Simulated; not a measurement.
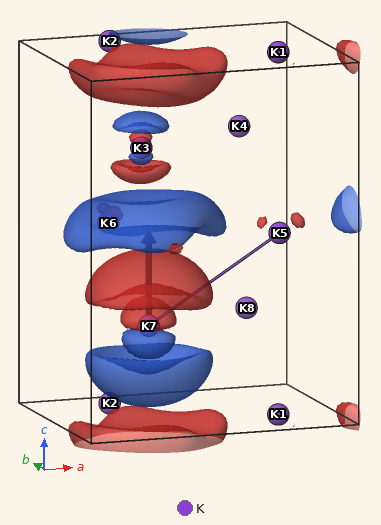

Figure. K. K7 was moved by 0.10 Å along [0 0 1] in the axes of the cell drawn (arrow, not to scale). Change of the density less the rigid motion of the neutral atom's own density: blue surfaces at +0.00015 and red ones at −0.00015 e/Å³, in the cell of the calculation (origin moved) seen slightly off an axis.

Space group Cmce. This isn't the usual form at ambient conditions. The cell comes from a database of computed structures, not from a measurement.

Theory: DFT PBE, scalar-relativistic, plane waves, PAW.

Core electrons are frozen (PAW), so the fields are smoothed inside the atomic spheres.

The calculation's input:

```
crystal:
  lattice:
    - [6.2847771, -4.98690299, 0.0]
    - [6.2847771, 4.98690299, 0.0]
    - [0.0, 0.0, 9.76707756]
  atoms:
    - { symbol: K, position: [0.74679295, 0.74679295, 0.5] }
    - { symbol: K, position: [0.25320705, 0.25320705, 0.5] }
    - { symbol: K, position: [0.23910316, 0.76089684, 0.26131128] }
    - { symbol: K, position: [0.73910316, 0.26089684, 0.23868872] }
    - { symbol: K, position: [0.75320705, 0.75320705, 0.0] }
    - { symbol: K, position: [0.24679295, 0.24679295, 0.0] }
    - { symbol: K, position: [0.26089684, 0.73910316, 0.7715497571] }
    - { symbol: K, position: [0.76089684, 0.23910316, 0.73868872] }
basis:
  ecutwfc: 420
  fft_grid_basis: typed
kpoints:
  mp_grid: { grid: [6, 6, 4] }
hamiltonian:
  xc: pbe
  pseudopotentials: { kind: paw }
scf:
  occupations: { method: gaussian, width: 0.05 }
output:
  forces: true
  stress: true
  eigenvalues: true
  bader: true
  write_density: true
  volumetric_format: npy
```

Command:

```sh
dft run input.yaml --threads 2 --pin off --max-ram 4096MiB --backend cpu --events-out ev --progress --plain --runs-dir out
```

The picture shows the cell of the calculation (origin moved) (a = 8.02 Å, b = 8.02 Å, c = 9.77 Å, α = 90.00°, β = 90.00°, γ = 76.86°).

How do the electrons respond beyond following the atom?

Answer. About 0.02 e is rearranged in the cell. Outside the cores the largest gain, 0.0004 e/Å³, lies 1.7 Å from a potassium nucleus, and the largest loss lies there too, on other sides.

What restoring force does the calculation give for this move?

Answer. The force on it changes by 0.04 eV/Å along the move, against it: a stiffness of about 0.37 eV/Å² for this sublattice shift.

Run times: 110 s (moved atom) and 98 s (base cell), on 2 threads of Arm Neoverse N1, on a shared host.
